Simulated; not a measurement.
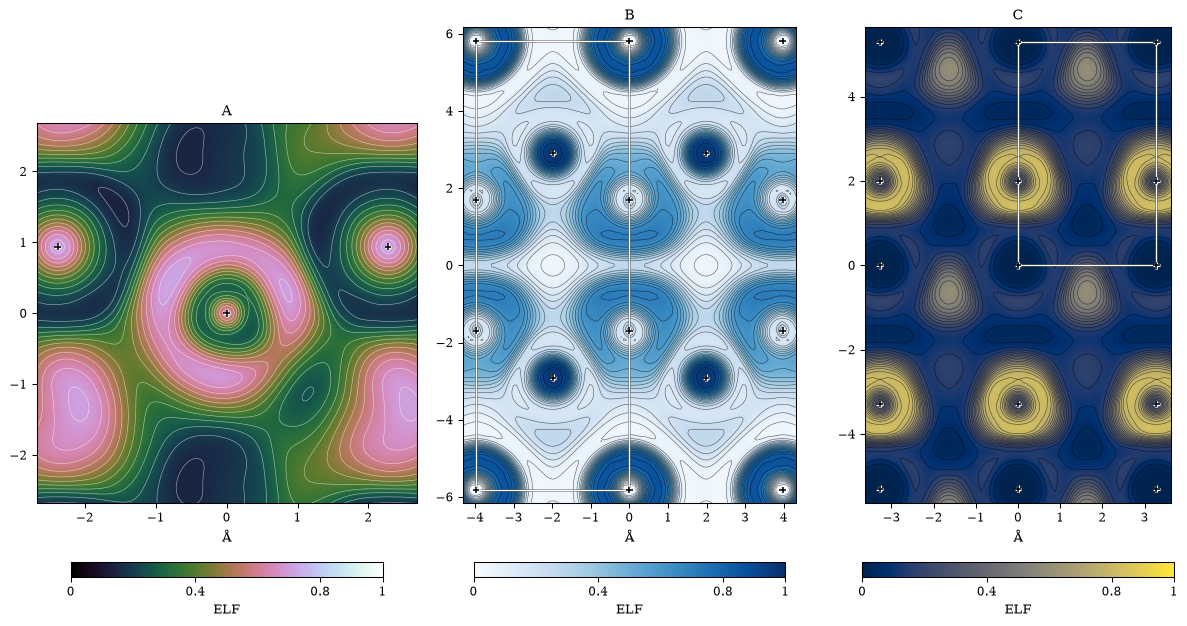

The electron localisation function of 3 systems, each on a plane through atoms (crosses mark nuclei in the plane).

The calculation used DFT PBE, scalar-relativistic, plane waves, PAW.

System 1: SrCo₂As₂, the (100) plane of the conventional cell. Space group I4/mmm; a cell that goes back to a database of computed crystals (as listed there, or changed since), not necessarily the ambient phase; spin-polarised.

System 2: ZnO, the (010) plane of the conventional cell. Space group P6₃mc.

System 3: SiNi, the (010) plane of the conventional cell. Space group P2₁3; a structure from a database of computed crystals, not necessarily the ambient phase; changed on purpose from its base cell (volume × 1.10, shape and atoms relaxed); computed pressure about −13 GPa in this cell; computed without spin polarisation.

```cif
data_structure
_symmetry_space_group_name_H-M 'P 1'
_symmetry_Int_Tables_number 1
_cell_length_a 4.6645
_cell_length_b 4.6645
_cell_length_c 4.6645
_cell_angle_alpha 90.000
_cell_angle_beta 90.000
_cell_angle_gamma 90.000
_cell_volume 101.49
loop_
_atom_site_label
_atom_site_type_symbol
_atom_site_fract_x
_atom_site_fract_y
_atom_site_fract_z
_atom_site_occupancy
Si1 Si 0.65494 0.15494 0.34506 1
Si2 Si 0.15494 0.34506 0.65494 1
Si3 Si 0.34506 0.65494 0.15494 1
Si4 Si 0.84506 0.84506 0.84506 1
Ni1 Ni 0.35651 0.85651 0.64349 1
Ni2 Ni 0.85651 0.64349 0.35651 1
Ni3 Ni 0.64349 0.35651 0.85651 1
Ni4 Ni 0.14349 0.14349 0.14349 1
```

Match each panel to its system.

Answer. Panel A is system 3, SiNi: the plane holds Si and Ni. Si–Ni (2.47 Å): the ELF peaks at about 0.70 in the valence shell of Si, 0.9 Å from its nucleus, and is about 0.45 at the midpoint. Panel B is system 1, SrCo₂As₂: the plane holds Sr, Co and As. Co–As (2.33 Å): the ELF is about 0.45 at the midpoint. Panel C is system 2, ZnO: the plane holds Zn and O. Zn–O (2.01 Å): the ELF peaks at about 0.85 in the valence shell of O, 0.6 Å from its nucleus, and is about 0.25 at the midpoint (no localised pair shows between them).

Wall-clock times: PBE relaxation (8 atoms), 59 s; PBE cell relaxation (2 runs, 4 to 5 atoms), 35 s to 8.4 min each. They ran on 2 threads of Intel Xeon at 2.1 GHz (Emerald Rapids) or Intel Xeon at 2.7 GHz. Launch command: `dft run input.yaml --threads 2 --pin off --max-ram 5120MiB --backend cpu --events-out ev --progress --plain --runs-dir out`. The times give a sense of scale, and aren't a controlled comparison. The hosts were shared with other jobs. The program was a development build.
